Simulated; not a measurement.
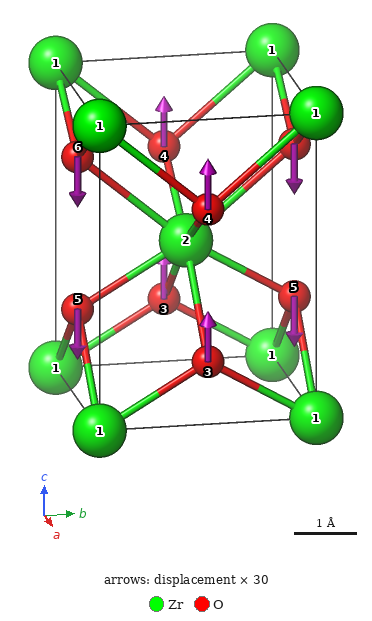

A relaxation of crystalline ZrO2 (set up in P4_2/nmc). The starting structure is drawn; purple arrows show the displacements (the part carried along by the change of the cell is left out), magnified 30 times.

The picture is a ball-and-stick view of the cell of the calculation, seen from a free direction.

Case: relaxed at 8 GPa.

Method: DFT PBEsol, scalar-relativistic, plane waves, PAW.

The input:
```yaml
crystal:
  lattice:
    - [3.5700044016, 0.0, 0.0]
    - [0.0, 3.5700044016, 0.0]
    - [0.0, 0.0, 5.1384332559]
  atoms:
    - { symbol: Zr, position: [0.0, 0.0, 0.0] }
    - { symbol: Zr, position: [0.5, 0.5, 0.5] }
    - { symbol: O, position: [0.0, 0.5, 0.2051858016] }
    - { symbol: O, position: [0.0, 0.5, 0.7051858016] }
    - { symbol: O, position: [0.5, 0.0, 0.2948141984] }
    - { symbol: O, position: [0.5, 0.0, 0.7948141984] }
basis:
  ecutwfc: 420
kpoints:
  mp_grid: { grid: [6, 6, 6] }
hamiltonian:
  xc: pbesol
scf:
  occupations: { method: fixed }
output:
  forces: true
  stress: true
  eigenvalues: true
relax:
  adjacent_minimum: "off"
  f_tol: 0.001
  max_steps: 60
  cell: { stress_tol: 0.02, p_target: 8.0 }
```

Command:
```bash
dft run input.yaml --threads 1 --pin off --max-ram 3072MiB --backend cpu --events-out ev --progress --plain --runs-dir out
```

**Atoms of which element are displaced furthest, and by how much?**

Oxygen: up to 0.029 Å, against 0.000 Å for zirconium.

**What did the optimiser do to the structure, and how much energy did it gain?**

The largest moves relative to the cell, 0.029 Å, are those of O3, O4, O5 and O6. O4 goes along +c. Zr stays in place. The volume changes by −2.3 %, with a = b 3.570 → 3.548 Å (−0.6 %), c 5.138 → 5.083 Å (−1.1 %). Among the contacts that change: Zr1–O4 2.341 → 2.304 Å. The space group stays P4_2/nmc (No. 137). After 6 accepted moves (8 points after the start) the energy has risen by 8.5 meV per atom. With the target pressure of 8 GPa, the enthalpy E + pV changes by −4.0 meV per atom. The pressure goes from 2.99 to 7.99 GPa. The SCF was repeated twice at an unchanged geometry on a basis and grid sized afresh for the cell, which shifted the energy by 1.1 meV per atom at most.

The PBEsol cell relaxation behind this (6 atoms in its input) took 13 s of wall time on one thread of AMD EPYC 9R45 (Zen 5), with a peak memory of 0.42 GiB. The host was shared, and the program was a development build.
